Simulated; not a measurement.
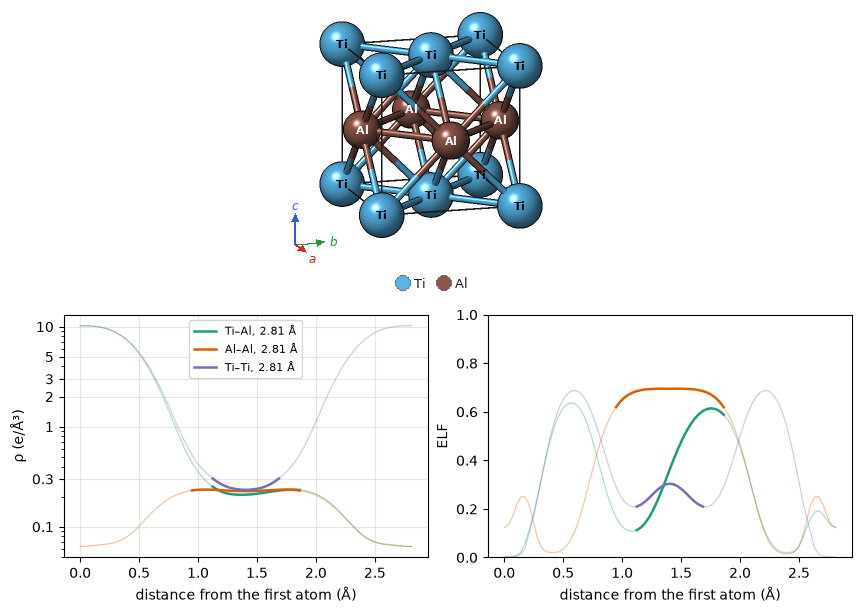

TiAl. Valence pseudo-density and electron localisation function along straight lines between neighbouring atoms. Thin, pale parts lie inside the atomic spheres. The structure is drawn too.

Space group Cmmm (the run itself found P2/m); changed on purpose from its base cell (band edges of the strained film's bulk); computed without spin polarisation.

All numbers below come from DFT PBEsol, scalar-relativistic, plane waves, PAW.

In a PAW calculation such maps are meaningful between the atoms, not at the nuclei.

Input file:

```
crystal:
  lattice:
    - [4.0125451411, 0.0, -0.0020298583]
    - [0.0, 4.0125456545, 0.0]
    - [-2.0072673657, 0.0, 1.9701188734]
  atoms:
    - { symbol: Ti, position: [0.0, 0.0, 0.0] }
    - { symbol: Al, position: [0.5, 0.5, 0.0] }
basis:
  ecutwfc: 420
kpoints:
  mp_grid: { grid: [9, 9, 17] }
hamiltonian:
  xc: pbesol
scf:
  occupations: { method: gaussian, width: 0.1 }
output:
  forces: true
  stress: true
  eigenvalues: true
  write_density: true
  write_potential: true
  elf: true
  volumetric_format: npy
```

Run with:

```sh
dft run input.yaml --threads 4 --pin off --max-ram 10240MiB --backend cpu --events-out ev --progress --plain --runs-dir out
```

Below, planes, directions and counts refer to the conventional cell (a = 3.94 Å, b = 4.01 Å, c = 4.01 Å, α = 90.00°, β = 90.00°, γ = 90.06°).

Compare the contacts.

Ti–Al (2.81 Å): ρ is about 0.21 e/Å³ halfway; the ELF is about 0.35 at the midpoint.
Al–Al (2.81 Å): ρ is about 0.23 e/Å³ halfway; the ELF peaks at about 0.70 between the atoms.
Ti–Ti (2.81 Å): ρ is about 0.23 e/Å³ halfway; the ELF is about 0.30 at the midpoint.

Time and hardware: the PBEsol single point behind this (2 atoms in its input) took 3.3 s of wall time on 4 threads of Arm Neoverse V1, with a peak memory of 0.44 GiB. The host was shared, and the program was a development build.
